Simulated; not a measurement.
## Electronic structure of ZrO2 in real space

Input

```
crystal:
  lattice:
    - [3.5473316912, 0.0, 0.0]
    - [0.0, 3.5473316912, 0.0]
    - [0.0, 0.0, 5.2750201439]
  atoms:
    - { symbol: Zr, position: [0.0, 0.0, 0.0] }
    - { symbol: Zr, position: [0.5, 0.5, 0.5] }
    - { symbol: O, position: [0.0, 0.5, 0.3032141979] }
    - { symbol: O, position: [0.0, 0.5, 0.8032141979] }
    - { symbol: O, position: [0.5, 0.0, 0.6967858021] }
    - { symbol: O, position: [0.5, 0.0, 0.1967858021] }
basis:
  ecutwfc: 500
kpoints:
  mp_grid: { grid: [6, 6, 6] }
hamiltonian:
  xc: r2scan
scf:
  occupations: { method: gaussian, width: 0.02 }
output:
  forces: true
  stress: true
  eigenvalues: true
  write_density: true
  write_potential: true
  elf: true
  volumetric_format: npy
relax:
  adjacent_minimum: "off"
  f_tol: 0.008
  max_steps: 40
  cell: { stress_tol: 0.015, fix: [a, b, gamma] }
```

Run with:

```sh
dft run input.yaml --threads 1 --pin off --max-ram 2560MiB --backend cpu --events-out ev --progress --plain --runs-dir out
```

Below, planes, directions and counts refer to the conventional cell (a = 3.55 Å, b = 3.55 Å, c = 5.26 Å, α = 90.00°, β = 90.00°, γ = 90.00°).

The fields are those of the run's last geometry, not of the input's.

Space group P4₂/nmc; a structure from a database of computed crystals, not necessarily the ambient phase; changed on purpose from its base cell (biaxial strain in the a-b plane, c and atoms relaxed: -1.5 %); computed pressure about 6 GPa in this cell.

All numbers below come from DFT r2SCAN, scalar-relativistic, plane waves, PAW.

In a PAW calculation such maps are meaningful between the atoms, not at the nuclei.

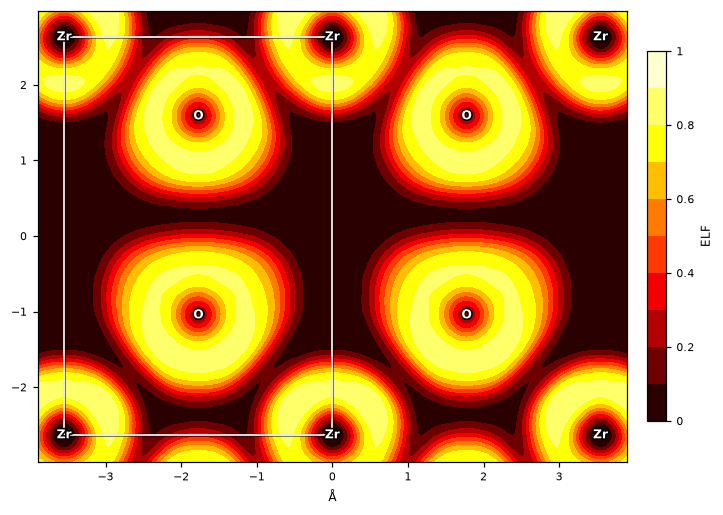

Figure 1. ELF on the (010) plane of the conventional cell.

**What does the map show?**

- The section cuts through Zr and O sites.
- Zr–O (2.06 Å): the ELF peaks at about 0.85 in the valence shell of O, 0.6 Å from its nucleus, and drops to about 0.25 between the two atoms; no localised pair shows between them.
- Zr–O (2.38 Å): the ELF is about 0.10 at the midpoint (no shared electron pair shows on this line).
- The features right at Zr lie inside the PAW spheres, where the map follows smoothed inner orbitals and isn't to be read closely.

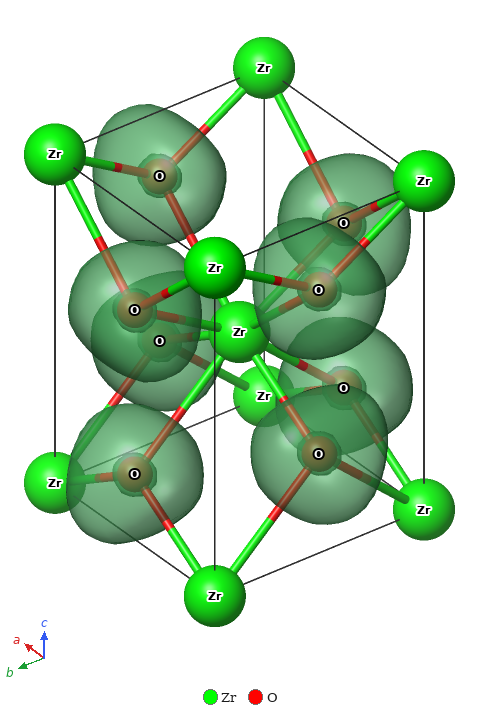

Figure 2. Isosurface of the ELF at 0.6 (green), seen at an oblique angle. Only the valence region is drawn (cores and ρ < 0.01 e/Å³ removed). Sticks mark near contacts.

**Where are the electrons localised?**

At this value the surface marks out four regions wrapped around O (the valence shell of each), counted in one cell of 6 atoms. Regions shared between cells count once.

**Metal or insulator at this level of theory?**

It is gapped, with a Kohn–Sham gap of 4.7 eV at the computed k-points, an upper bound to the gap of this method.

Time and hardware: the r2SCAN cell relaxation behind this (6 atoms in its input) took 62 s of wall time on one thread of AMD EPYC 7R43 (Zen 3), with a peak memory of 0.55 GiB. The host was shared, and the program was a development build.
